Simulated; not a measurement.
GaSb: geometry relaxation (part 1 of 3)

GaSb (2 atoms in the cell), computed with DFT, PBE, plane waves, PAW.

The structure derives from an entry of the Crystallography Open Database. The run did not end well. Figures and captions count atoms from 1; the log counts them from 0 in places.

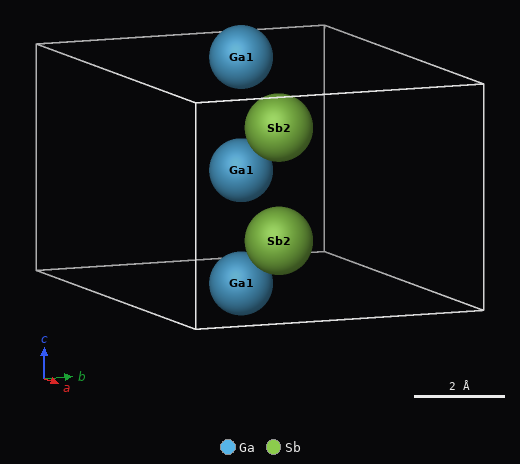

Figure 1. The input geometry (spheres-only view of the 2 repeat of the cell, with the vacuum cut short, seen slightly off an axis; atoms are numbered from 1 in the order of the input).

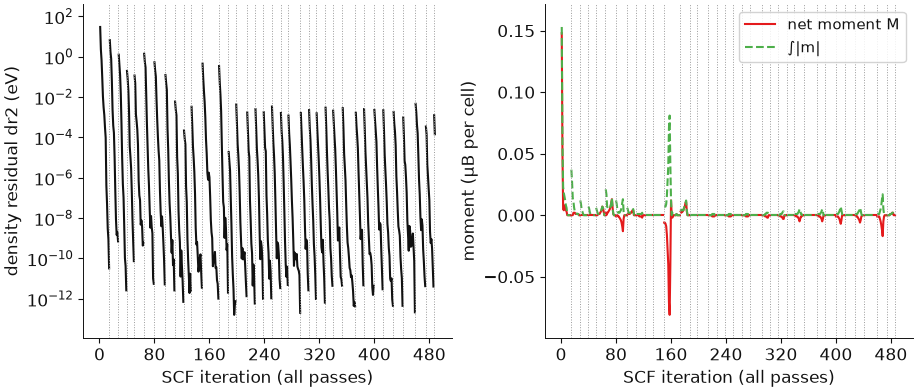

Figure 2. Convergence of the self-consistent field: density residual dr2 and magnetic moment against the SCF iteration. Dotted lines part the SCF passes that the log prints in full. The net moment goes from 0.1 to 0.0 μB per cell, and ∫|m| falls to zero.

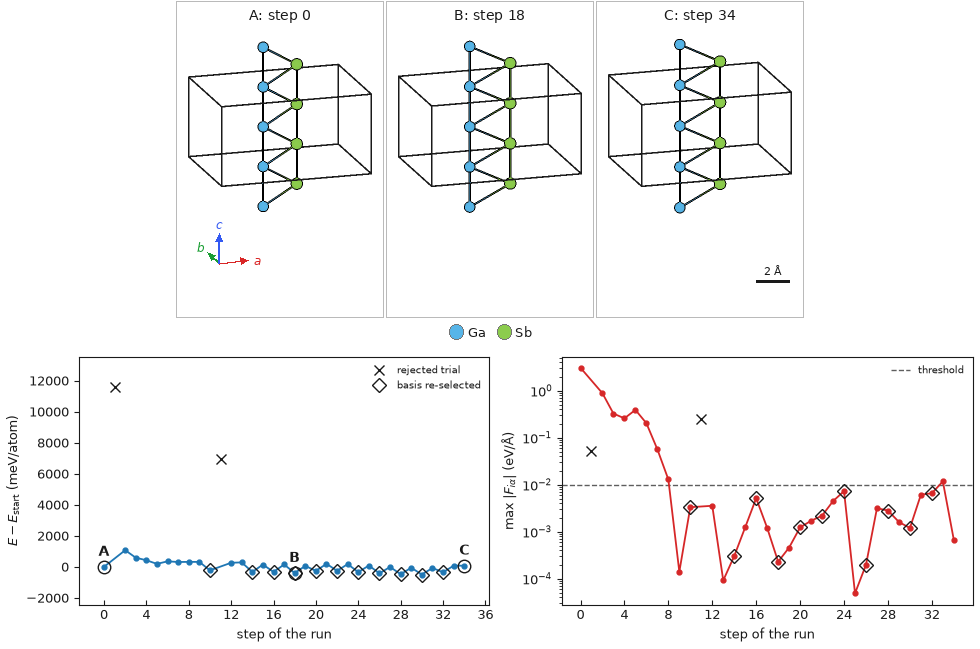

Figure 3. Frames of the relaxation (ball-and-stick view of the 2 repeat of the cell, with the vacuum cut short, with bonded neighbours outside it, seen slightly off an axis) above the curves, on which the letters mark them (the first geometry is step 0 here and step 1 in the log).

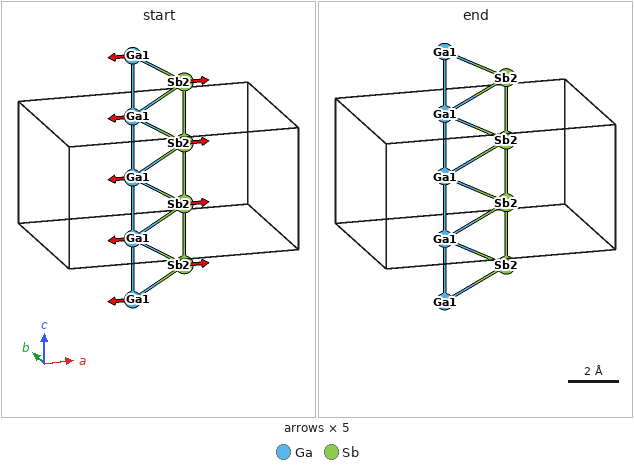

Figure 4. Before (left) and after (right) the relaxation, at one scale (ball-and-stick view of the 2 repeat of the cell, with the vacuum cut short, with bonded neighbours outside it, seen slightly off an axis). The red arrows give the displacements (without the part carried along by the change of the cell), magnified 5 times. The run was cut off at its time limit before it had confirmed the relaxation, so the last structure need not be the relaxed one. The largest moves relative to the cell, 0.22 Å, are those of Ga1 and Sb2. Largest moves by element: Ga 0.22 Å, Sb 0.22 Å. Along the periodic axis the drawn cell goes c 5.134 → 5.265 Å (+2.6 %). Among the contacts that change: Ga1–Sb2 2.529 → 2.924 Å, Sb2–Sb2 2.567 → 2.632 Å, Ga1–Ga1 2.567 → 2.632 Å. Among the angles that change: Sb2–Ga1–Sb2 61.0° → 53.5°, Ga1–Sb2–Ga1 61.0° → 53.5°, Ga1–Sb2–Sb2 59.5° → 63.2°. Over 23 geometry steps the energy rises by 76.6 meV per atom. The largest force component goes from 3.1 to 0.00067 eV/Å. The line search rejected the trial steps at points 1, 11 (counted from 0) and went back. 11 further SCFs at an unchanged geometry re-selected the plane-wave basis for the new cell. The energy change given includes the shifts at the re-selections in mid-walk, which come without any move. (Atoms are counted from 1 in the order of the input.)

These pictures come from the run below.

**The input**
```yaml
crystal:
  lattice:
    - [11.2, 0.0, 0.0]
    - [0.0, 9.3, 0.0]
    - [0.0, 0.0, 2.5669012757]
  atoms:
    - { symbol: Ga, position: [0.4027033715, 0.5, 0.0], spin: 0.5 }
    - { symbol: Sb, position: [0.5972966285, 0.5, 0.5], spin: 0.5 }
basis:
  ecutwfc: 420
kpoints:
  mp_grid: { grid: [1, 1, 25] }
hamiltonian:
  xc: pbe
  pseudopotentials: { kind: paw, source: dft }
scf:
  occupations: { method: gaussian, width: 0.05 }
output:
  forces: true
  eigenvalues: true
  stress: true
magnetization:
  spin_polarized: true
relax:
  adjacent_minimum: "off"
  f_tol: 0.01
  max_steps: 45
  cell: { fix: [a, b, alpha, beta, gamma], stress_tol: 0.03 }
```

Launch command:
```bash
dft run input.yaml --threads 2 --pin off --max-ram 5120MiB --backend cpu --events-out ev --progress --plain --runs-dir out
```

**What the program printed**
```
Warning: basis.ecutwfc = 420 eV is below the records' recommended 1020 eV, and the density's cutoff is lower with it unless basis.ecutrho_ratio is high enough to keep the records' density cutoff: compare with a run at a higher cutoff
Engine: dft, x86_64-unknown-linux-gnu
Pseudopotentials: kind: paw
Pseudopotential: Ga, paw, valence charge 21, recommended cutoff 1020 eV (normal), Ga.paw
Pseudopotential: Sb, paw, valence charge 21, recommended cutoff 460 eV (normal), Sb.paw
Functional definition: PBE
  parameter kappa = 0.804
  parameter beta = 0.06672455060314922
  exchange = pbe_x(kappa = kappa, mu = beta*pi^2/3)
  correlation = pbe_c(beta = beta)
Crystal: 2 atoms, lattice volume = 267.368 Å³
Basis set: ecut = 420 eV, 5259 PW (Γ), exchange–correlation on 180×144×40 points (8 copies of the dense FFT grid, shifted against one another)
Bands: 26, of which v1, the nominal top of the filled ones, is band 21 counted from 1 (20 counted from 0)
Symmetry: 4 space group operations
Space group: Pmm2 (ITA 25), of the structure as read, at distance tolerance 6.4e-5 Å
Magnetic group: BNS 25.57 (UNI 155), of the structure as read, at distance tolerance 6.4e-5 Å
k-points: 13 of 25
Non-local potential: Ga, projectors of the file, l = 0: 3, l = 1: 3, l = 2: 3, l = 3: 2
Non-local potential: Sb, projectors of the file, l = 0: 2, l = 1: 4, l = 2: 3, l = 3: 2
PAW form: soft (Blöchl's): semilocal exchange-correlation on the pseudo side does not see the compensation charge
PAW one-centre angular grid: Ga, 590 points (default); XC on 64 Gauss nodes
PAW one-centre angular grid: Sb, 590 points (default); XC on 64 Gauss nodes
Initial density: superposition of atomic densities (neutral atoms: chi_scale 0, normalization atom)
Starting moments: Σ|m| = 1 μB on 2 of 2 sites
Initial wavefunctions: pseudopotential atomic-orbital guess
Functional: x = pbe(κ = 0.804, μ = 0.2195149727645171), c = pbe(β = 0.06672455060314922)
SCF iter   1: F=—  HF=-17596.347480 eV  |F-HF|=—  |Δ(HF+E_count)|=         —  Δρ=1.23e-1 (↑1.23e-1 ↓9.40e-2)  dr2=2.98e1  dr2_m=9.05e-1  M=0.148 μB ∫|m|=0.153 μB  β_m=0.30  ethr=3.10e-3  ⟨swp⟩=7.2  Hψ=3293  notcnv=0
preconditioner: auto → Resta (q_TF=auto, 2.004 Å⁻¹)  ε∞=1.8  [insulator: Δε(μ)=0.104 eV  Ē_g=10.535 eV  σ=0.050 eV  W_gap=0.86  n_scr=30 (ndim 8)  ℏωp=9.6 eV  f_vac=0.730  D(μ)=0.65/eV (n_scr^D=2)  ε∞_Penn≈1.8  vacuum switching on, ρ_ref=8.0e-3 e/Å³]
spin=Collinear: Resta preconditioning applied to the charge; magnetization (m = ρ↑ − ρ↓) channel mixes plain (no charge-response kernel on spin).
SCF iter   2: F=—  HF=-17585.288467 eV  |F-HF|=—  |Δ(HF+E_count)|=    1.11e1  Δρ=4.52e-2 (↑4.52e-2 ↓2.95e-2)  dr2=2.30e0  dr2_m=5.03e-1  M=0.052 μB ∫|m|=0.059 μB  β_m=0.30  ethr=3.10e-3  ⟨swp⟩=3.3  Hψ=1879  notcnv=0  defer=23
preconditioner: auto → LDOS  [metal: Δε(μ)=0.032 eV  Ē_g=13.924 eV  σ=0.050 eV  W_gap=0.35  n_scr=30 (ndim 8)  ℏωp=9.6 eV  f_vac=0.734  D(μ)=1.65/eV (n_scr^D=8)]
spin=Collinear: LDOS preconditioning applied to the charge; magnetization (m = ρ↑ − ρ↓) channel mixes plain (no charge-response kernel on spin).
SCF iter   3: F=—  HF=-17584.178404 eV  |F-HF|=—  |Δ(HF+E_count)|=    1.11e0  Δρ=1.90e-2 (↑1.90e-2 ↓1.58e-2)  dr2=6.71e-1  dr2_m=2.60e-1  M=0.005 μB ∫|m|=0.023 μB  β_m=0.30  ethr=3.10e-3  ⟨swp⟩=2.0  Hψ=1526  notcnv=0  defer=24
SCF iter   4: F=—  HF=-17583.918028 eV  |F-HF|=—  |Δ(HF+E_count)|=   2.60e-1  Δρ=1.07e-2 (↑4.86e-3 ↓1.07e-2)  dr2=9.26e-2  dr2_m=1.30e-1  M=0.004 μB ∫|m|=0.018 μB  β_m=0.30  ethr=1.60e-3  ⟨swp⟩=3.0  Hψ=1576  notcnv=0  defer=24
SCF iter   5: F=—  HF=-17583.904900 eV  |F-HF|=—  |Δ(HF+E_count)|=   1.31e-2  Δρ=6.04e-3 (↑6.04e-3 ↓4.43e-3)  dr2=1.06e-2  dr2_m=6.53e-2  M=0.008 μB ∫|m|=0.015 μB  β_m=0.30  ethr=2.21e-4  ⟨swp⟩=3.1  Hψ=1246  notcnv=0  defer=24
SCF iter   6: F=—  HF=-17583.908781 eV  |F-HF|=—  |Δ(HF+E_count)|=   3.88e-3  Δρ=4.25e-3 (↑4.25e-3 ↓3.17e-3)  dr2=3.04e-3  dr2_m=3.32e-2  M=0.006 μB ∫|m|=0.012 μB  β_m=0.30  ethr=2.51e-5  ⟨swp⟩=2.1  Hψ=907  notcnv=0  defer=24
SCF iter   7: F=—  HF=-17583.910068 eV  |F-HF|=—  |Δ(HF+E_count)|=   1.29e-3  Δρ=3.01e-3 (↑2.26e-3 ↓3.01e-3)  dr2=1.29e-3  dr2_m=1.69e-2  M=0.004 μB ∫|m|=0.008 μB  β_m=0.30  ethr=7.24e-6  ⟨swp⟩=2.0  Hψ=1285  notcnv=0  defer=24
Mixer restart at iter 7: flushing history
spin-set hold released at iteration 7 (site moments contracting): the magnetisation degrees of freedom join the quasi-Newton model from the next iteration; the mixer history was flushed
SCF iter   8: F=—  HF=-17583.910608 eV  |F-HF|=—  |Δ(HF+E_count)|=   5.40e-4  Δρ=2.02e-3 (↑1.73e-3 ↓2.02e-3)  dr2=3.13e-4  dr2_m=8.58e-3  M=0.003 μB ∫|m|=0.006 μB  β_m=0.65  ethr=3.06e-6  ⟨swp⟩=2.0  Hψ=757  notcnv=0  defer=24
SCF iter   9: F=—  HF=-17583.911404 eV  |F-HF|=—  |Δ(HF+E_count)|=   7.96e-4  Δρ=2.35e-4 (↑1.12e-4 ↓2.35e-4)  dr2=9.73e-5  dr2_m=1.08e-5  M=0.000 μB ∫|m|=0.001 μB  β_m=0.58  ethr=7.45e-7  ⟨swp⟩=2.0  Hψ=886  notcnv=0  defer=24
SCF iter  10: F=—  HF=-17583.910995 eV  |F-HF|=—  |Δ(HF+E_count)|=   4.08e-4  Δρ=1.47e-5 (↑1.46e-5 ↓1.47e-5)  dr2=4.10e-7  dr2_m=3.90e-7  M=0.000 μB ∫|m|=0.000 μB  β_m=0.77  ethr=2.32e-7  ⟨swp⟩=2.0  Hψ=1277  notcnv=0  defer=24
SCF iter  11: F=—  HF=-17583.910996 eV  |F-HF|=—  |Δ(HF+E_count)|=   5.63e-7  Δρ=4.94e-6 (↑4.94e-6 ↓4.83e-6)  dr2=4.95e-8  dr2_m=4.55e-8  M=0.000 μB ∫|m|=0.000 μB  β_m=0.88  ethr=2.38e-10  ⟨swp⟩=11.6  Hψ=3218  notcnv=0
SCF iter  12: F=—  HF=-17583.910996 eV  |F-HF|=—  |Δ(HF+E_count)|=   7.83e-8  Δρ=6.62e-7 (↑5.92e-7 ↓6.62e-7)  dr2=3.01e-9  dr2_m=3.58e-10  M=0.000 μB ∫|m|=0.000 μB  β_m=0.86  ethr=1.18e-10  ⟨swp⟩=4.6  Hψ=2044  notcnv=0
SCF iter  13: F=—  HF=-17583.910996 eV  |F-HF|=—  |Δ(HF+E_count)|=  6.66e-10  Δρ=3.04e-7 (↑3.04e-7 ↓2.90e-7)  dr2=8.77e-10  dr2_m=4.97e-11  M=0.000 μB ∫|m|=0.000 μB  β_m=0.77  ethr=7.18e-12  ⟨swp⟩=3.1  Hψ=1693  notcnv=0
SCF iter  14: F=-17583.910996 eV  HF=-17583.910996 eV  |F-HF|=1.82e-11  |Δ(HF+E_count)|=  7.28e-11  Δρ=8.41e-8 (↑8.41e-8 ↓7.71e-8)  dr2=3.24e-11  dr2_m=7.37e-12  M=0.000 μB ∫|m|=0.000 μB  ethr=2.09e-12  ⟨swp⟩=3.0  Hψ=1287  notcnv=0
WARN: the starting moments were not kept: the SCF closed with an absolute magnetisation of 4.3e-6 μB, where they sum to 1 μB in size (2 sites). That is at most 0.1 of that sum. Measured as dr2_m measures the in/out step, that magnetisation stands 1.3e-12 eV from none, at or under the dr2_threshold of 1.0e-7 eV: it is no larger than a step whose dr2_m would equal this threshold. The system may hold no moment; this SCF shows only that its start led to no more than that. To try another start: raise the starting moments (crystal.atoms[].spin, magnetization.per_species, magnetization.initial_magnetization, or on a non-collinear deck that types none of these the spinor_matrix: blocks that start its atoms; where the total moment is fixed, keep their sum and leave initial_magnetization as it is; typed ones take the place of any that the run laid by itself, positive ones on a crystal's lanthanoids without a Hubbard term where scf.initial_density.shell_occupations: [] is typed) or, if the notice of its spin-set hold's release reads "site moments contracting" or "site moments show no strong build", lengthen the hold (scf.mixing.spin_hold: { on: { confirm: 4 } }). Each may lead to a state that holds a moment. A second SCF, from the converged charge density, with the starting moments and any scf.initial_density.shell_occupations laid on it anew, would have followed, and was not run: the deck does not ask for one (magnetization.retry_lost_moments is false, the default). To let it run, set magnetization.retry_lost_moments: true and run the deck again, where that key's refused combinations let it; where memory then withholds it, that run's warning says so.
SCF 1 converged in 14 iterations: F = -17583.910996 eV  dr2 = 3.24e-11
  greatest PAW one-centre occupation: 1.000 electrons in one spin orbital (limit 2), on the Sb atom at site 1 (counted from 0), in its partial waves of l = 1
relax step   1: F+E_penalty+E_count = -17583.91099609 eV  Δ(F+E_penalty+E_count) = +0.000e0 eV  max|allowed force component| = 3.086e0 eV/Å  Δτ_max = 0.0000 Å  P = +3.214 GPa  Ω = 267.368 Å³  fix = [a, b, alpha, beta, gamma]  reactions: a +3.729, b +0.017 GPa  (14 SCF iters, dr2 threshold 1.00e-7 eV, accepted)
Crystal: 2 atoms, lattice volume = 280.462 Å³
Basis set: ecut = 420 eV, 5523 PW (Γ), exchange–correlation on 180×144×40 points (8 copies of the dense FFT grid, shifted against one another)
Initial density: handed on by an earlier stage of this run
Starting moments: Σ|m| = 1 μB on 2 of 2 sites; this step starts from the density that it was given
Initial wavefunctions: those handed on with the density
```
